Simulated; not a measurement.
Given this structure:

```
Si W
1.0
     4.52902    0.00000    0.00000
     0.00000    4.52902    0.00000
    -0.37727    0.00000   15.63147
Si W
16 8
Direct
  0.23269 0.50000 0.29225
  0.71187 0.50000 0.04225
  0.27434 0.50000 0.79225
  0.75352 0.50000 0.54225
  0.24648 0.50000 0.45775
  0.72566 0.50000 0.20775
  0.28813 0.50000 0.95775
  0.76731 0.50000 0.70775
  0.73269 0.00000 0.29225
  0.21187 0.00000 0.04225
  0.77434 0.00000 0.79225
  0.25352 0.00000 0.54225
  0.74648 0.00000 0.45775
  0.22566 0.00000 0.20775
  0.78813 0.00000 0.95775
  0.26731 0.00000 0.70775
  0.78124 0.50000 0.87500
  0.26041 0.50000 0.62500
  0.73959 0.50000 0.37500
  0.21876 0.50000 0.12500
  0.28124 0.00000 0.87500
  0.76041 0.00000 0.62500
  0.23959 0.00000 0.37500
  0.71876 0.00000 0.12500
```

Q: Before looking at a picture, describe the arrangement of atoms.

A: Chemical formula Si₂W. Its lattice is base-centred monoclinic, its space group C2/m (No. 12). Atoms per cell: 24 (16 Si, 8 W).

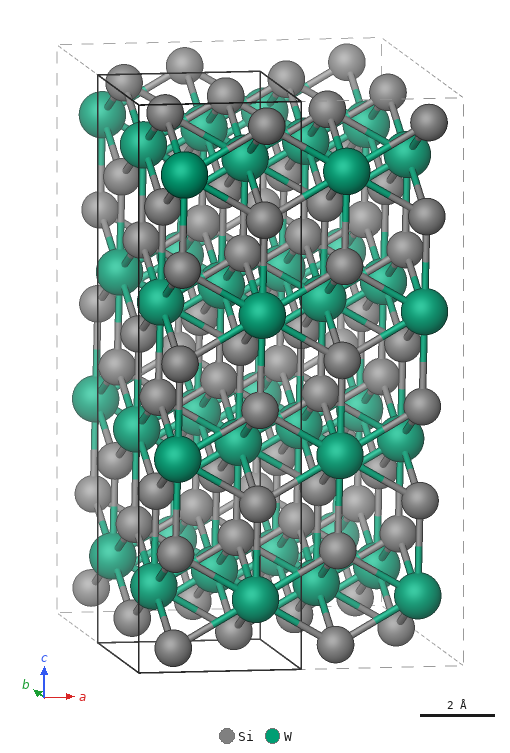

A ball-and-stick picture of a crystal structure, seen slightly off an axis. The solid frame is a single conventional unit cell within a 2×2×1 block. Colours: silicon grey, tungsten teal.

It goes back to a structure as deposited in the Crystallography Open Database. The cell was then strained or its atoms displaced on purpose. The program was used for an electronic-structure calculation on it.

At this level of theory the cell isn't at rest (force components up to 1.2 eV/Å), so its distances can differ from those at equilibrium, the more so the softer the solid.

Cost: the PBEsol single point behind this (12 atoms in its input) needed 50 s (wall time) on 2 threads of Arm Neoverse V2, with a peak memory of 1.2 GiB. The command was `dft run input.yaml --threads 2 --pin off --max-ram 5120MiB --backend cpu --events-out ev --progress --plain --runs-dir out`. The host was shared, so the time is rough. The program was a development build.
